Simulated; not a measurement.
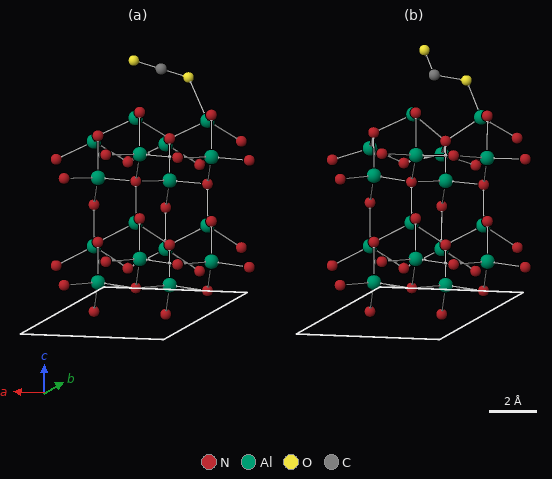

The structure of a slab of composition Al16CN16O2 (cut from the P6_3mc phase) before (left) and after (right) a constrained relaxation, at one scale.

The picture is a ball-and-stick view of the cell of the calculation, outlined in the plane, without the vacuum (origin shifted), seen from a free direction.

Case: 1 CO2 a cell, tilted, over a bridge N-Al site. The slab is the (0 0 1) face of AlN with CO2 on it. 16 atoms are held fixed.

Method: DFT PBE+D3(BJ), scalar-relativistic, plane waves, PAW. (plane-wave cutoff 420 eV; k-point mesh 3 × 3 × 1; occupations gaussian; smearing width 0.05 eV; no spin polarisation; dipole correction; atoms relaxed in a fixed cell; force threshold 0.04 eV/Å; at most 100 steps)

> Summarise the run.

The largest move is that of an O atom, 0.88 Å at 74° to the normal (+c side). Largest moves by element: O 0.88 Å, C 0.78 Å, Al 0.48 Å, N 0.14 Å. The cell doesn't change. Near-neighbour distances that change, for instance: Al–O 2.376 → 1.766 Å, C–O 1.237 → 1.414 Å, Al–N 1.980 → 1.888 Å, Al–N 1.955 → 2.039 Å. Among the angles between lasting bonds that change: O–C–O 180.0° → 120.4°, Al–N–Al 106.1° → 92.0°, Al–N–Al 106.1° → 92.6°. The energy falls by 3.566 eV per cell of the calculation in 18 accepted moves (20 points after the start). Largest force component left free by the constraints: 4.8 eV/Å at the start, 0.034 eV/Å at the end. The line search rejected the trial step at point 15 of the run, counted from 0. 1 step only repeated the SCF at the same geometry. Cost: 9.5 min on 4 threads of Arm Neoverse V1, on a shared host, peak memory 2.3 GiB.

Limits of the set-up: the periodic images lie only 6.2 Å apart, so the values are limited by the cell's size.
